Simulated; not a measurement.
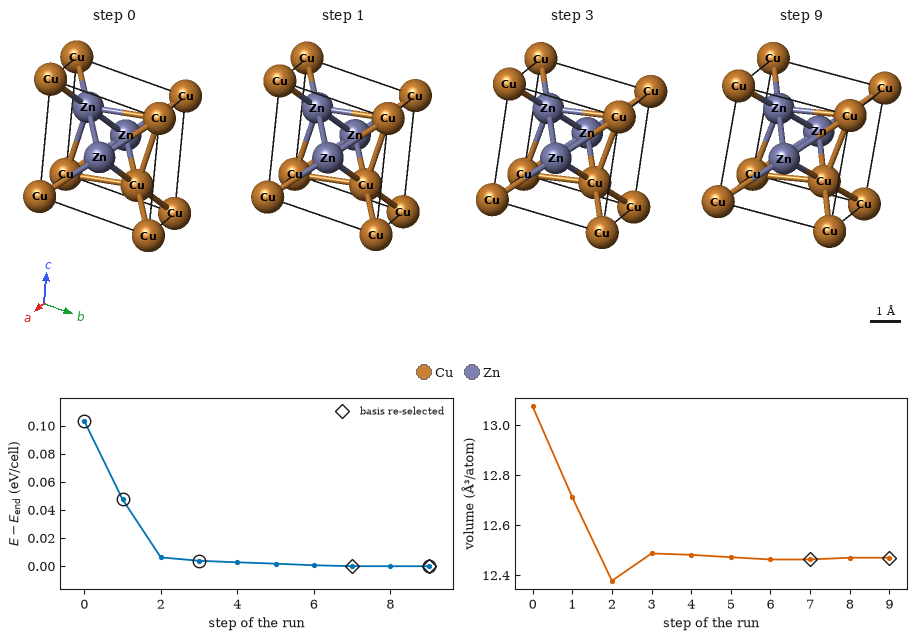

Frames of a relaxation of crystalline ZnCu (set up in I4_1/amd), marked on the history of the run. A ball-and-stick model of the cell of the calculation, seen slightly off an axis.

Case: 2 of 4 Cu sites taken by Zn, cell and atoms relaxed.

These are results of DFT r2SCAN, scalar-relativistic, plane waves, PAW, not measurements. (plane-wave cutoff 500 eV; k-point mesh 14 × 14 × 14; occupations gaussian; smearing width 0.1 eV; no spin polarisation; cell and atoms relaxed; force threshold 0.015 eV/Å; at most 60 steps)

Question: Describe the path.

Answer: The atoms keep their places relative to the cell (all moves are under 0.005 Å). Cell: a = b = c 4.111 → 4.134 Å (+0.6 %), α 99.5° → 89.8°, β 114.7° → 120.1°, γ 114.7° → 120.1°. Volume −4.6 %. Some distances before and after: Cu–Zn 2.656 → 2.928 Å, Cu–Cu 2.586 → 2.530 Å, Zn–Zn 2.586 → 2.530 Å, Cu–Zn 2.586 → 2.530 Å. The space group, which depends on the tolerance, stays I4_1/amd (No. 141). Over 7 accepted moves (9 points after the start) the energy falls by 0.103 eV per cell of the calculation. All forces vanish by symmetry, so only the cell relaxes. The pressure goes from −4.77 to 0.02 GPa. At 2 points the geometry stayed and the basis and grid were re-selected for the new cell (energy shift of 0.7 meV per cell of the calculation at most each time). Cost: 5.8 min on 1 thread of Intel(R) Xeon(R) 6975P-C (Granite Rapids), with other jobs on the host, peak memory 0.87 GiB. Energy changes below include the shifts from bases selected anew. From step 0 to 1: volume −2.8 %, energy −55.8 meV per cell of the calculation. From step 1 to 3: volume −1.8 %, energy −43.8 meV per cell of the calculation. From step 3 to 9: volume −0.1 %, energy −3.9 meV per cell of the calculation.

```csv
step,"E − E(0), meV/atom","pressure, GPa","volume, Å³/atom",note
0,0.00,-4.77,13.075,
1,-13.95,-1.86,12.712,
2,-24.28,1.11,12.378,
3,-24.89,-0.11,12.487,
4,-25.16,-0.07,12.482,
5,-25.40,0.02,12.472,
6,-25.69,0.11,12.463,
7,-25.85,0.10,12.463,"same geometry, new basis"
8,-25.85,0.02,12.470,
9,-25.86,0.02,12.470,"same geometry, new basis"
```
